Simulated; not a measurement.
# Single-point calculation, with input and output: Zr16O31 (charge +2) (part 3 of 3)

Continued. System: Zr16O31 (defect cell, 47 atoms in the cell, total charge +2). Method: DFT PBE, scalar-relativistic, plane waves, PAW, spin-polarised; cutoff 420 eV, 2×2×2 k-mesh, Gaussian smearing of 0.05 eV, collinear spins. The structure derives from an entry of the Crystallography Open Database.

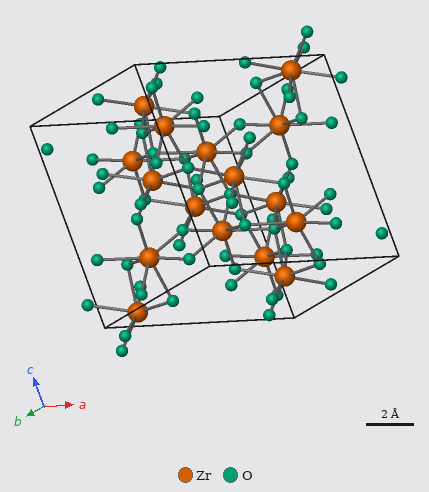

Figure 1. The input geometry (ball-and-stick view of the cell of the calculation, seen at an oblique angle; bonded neighbours outside the cell are drawn too). An atom can appear more than once, as a periodic image.

**Results in brief**

```json
{"quantity": "outcome", "value": "converged"}
{"quantity": "electrons treated", "value": "376"}
{"quantity": "free energy", "value": "−84637.2838 eV"}
{"quantity": "Fermi energy", "value": "10.825 eV"}
{"quantity": "gap on the k-point mesh", "value": "0.78 eV"}
{"quantity": "net moment of the cell", "value": "0.00 μB"}
{"quantity": "integrated absolute moment", "value": "0.00 μB"}
{"quantity": "largest force (length of the vector)", "value": "4.145 eV/Å"}
{"quantity": "wall time", "value": "3.4 min (CPU time 13 min)"}
{"quantity": "peak memory", "value": "3.6 GiB"}
```

**Remarks**

The program warns: starting moments were lost or changed. The cell is charged and computed with a neutralising background, so its energy and pressure depend on the cell and aren't those of a real crystal.

Hardware used: 4 threads of Arm Neoverse V1. The host was shared, and the program was a development build.
